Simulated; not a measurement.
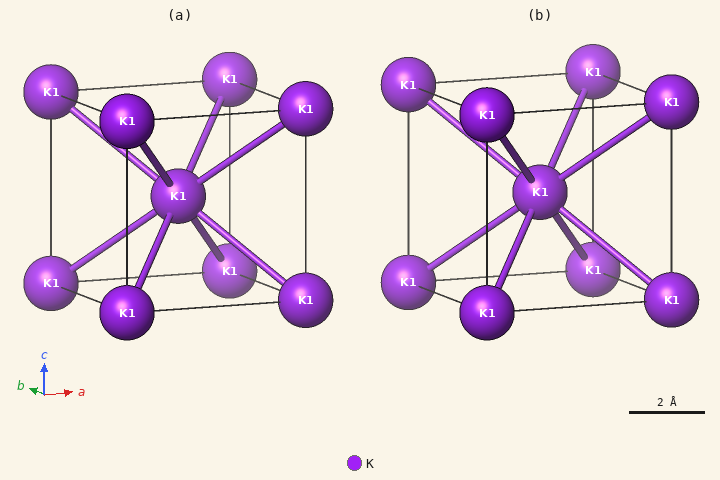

Left: a symmetric starting cell of K. Right: the same structure after one change, at the same scale. Style: ball-and-stick. Shown: the conventional cell (2 times the calculation's cell), slightly off an axis. Lengths and directions refer to the drawn axes.

Computed with DFT PBEsol, scalar-relativistic, plane waves, PAW. Set-up: plane-wave cutoff 420 eV; k-point mesh 12 × 12 × 12; occupations gaussian; smearing width 0.1 eV; no spin polarisation.

Q: What distinguishes the right structure from the left one?

A: All lengths are scaled by +3.3 % (volume +10.3 %), the atoms keeping their fractional coordinates. No relaxation follows. The starting cell wasn't computed here and needn't be at equilibrium, so the pressure needn't be due to the change alone.

Q: What does the change do?

A: Some distances before and after: K–K 4.535 → 4.685 Å. The space group stays Im-3m (No. 229). The pressure is −0.3 GPa (not all of it need come from the change, since the unchanged cell can be under pressure at this level too). All forces vanish by symmetry.

The PBEsol single point behind this took 7.3 s (wall time) on one thread (processor not recorded). Command: `dft run input.yaml --threads 1 --pin off --max-ram 1331MiB --backend cpu --events-out ev --progress --plain --runs-dir out`. The program was a development build.
